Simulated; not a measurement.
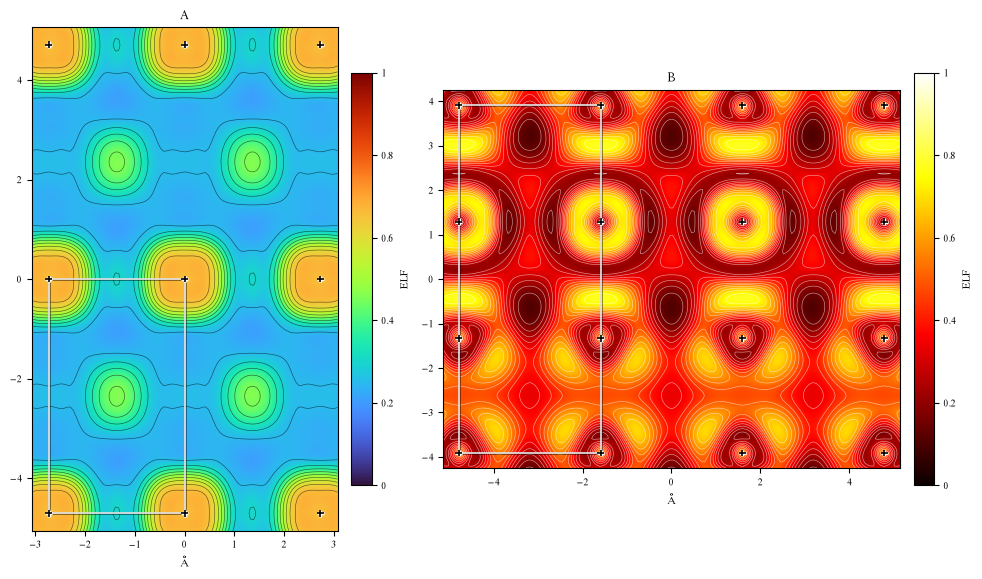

The ELF of 2 systems, each on a plane through atoms (crosses mark nuclei in the plane).

All numbers below come from DFT PBEsol, scalar-relativistic, plane waves, PAW.

System 1: Si$_{2}$Mo, the (100) plane of the conventional cell. Space group I4/mmm; computed without spin polarisation.

```
CELL_PARAMETERS angstrom
3.19007 0.00000 0.00000
0.00000 3.19007 0.00000
0.00000 0.00000 7.82138
ATOMIC_POSITIONS crystal
Si 0.00000 0.00000 0.33506
Si 0.50000 0.50000 0.83506
Si 0.00000 0.00000 0.66494
Si 0.50000 0.50000 0.16494
Mo 0.00000 0.00000 0.00000
Mo 0.50000 0.50000 0.50000
```

System 2: Pt, the (010) plane of the conventional cell. Space group P6₃/mmc; a cell that goes back to a database of computed crystals (as listed there, or changed since), not necessarily the ambient phase.

```cif
data_structure
_symmetry_space_group_name_H-M 'P 1'
_symmetry_Int_Tables_number 1
_cell_length_a 2.7252
_cell_length_b 2.7252
_cell_length_c 4.7068
_cell_angle_alpha 90.000
_cell_angle_beta 90.000
_cell_angle_gamma 120.000
_cell_volume 30.27
loop_
_atom_site_label
_atom_site_type_symbol
_atom_site_fract_x
_atom_site_fract_y
_atom_site_fract_z
_atom_site_occupancy
Pt1 Pt 0.66667 0.33333 0.75000 1
Pt2 Pt 0.33333 0.66667 0.25000 1
```

Match each panel to its system.

Panel A is system 2, Pt: the plane holds Pt. Pt–Pt (2.73 Å): the ELF is about 0.30 at the midpoint; no localised pair shows between them. Panel B is system 1, Si$_{2}$Mo: the plane holds Si and Mo. Si–Mo (2.62 Å): the ELF peaks at about 0.80 in the valence shell of Si, 0.9 Å from its nucleus, and is about 0.40 at the midpoint.

Wall time of the runs: PBEsol single point (2 atoms), 39 s; PBEsol cell relaxation (3 atoms), 3.2 min. They ran on one thread of Arm Neoverse N1. Launch command: `dft run input.yaml --threads 1 --pin off --max-ram 2560MiB --backend cpu --events-out ev --progress --plain --runs-dir out`. The times give a sense of scale, and aren't a controlled comparison. The hosts were shared with other jobs. The program was a development build.
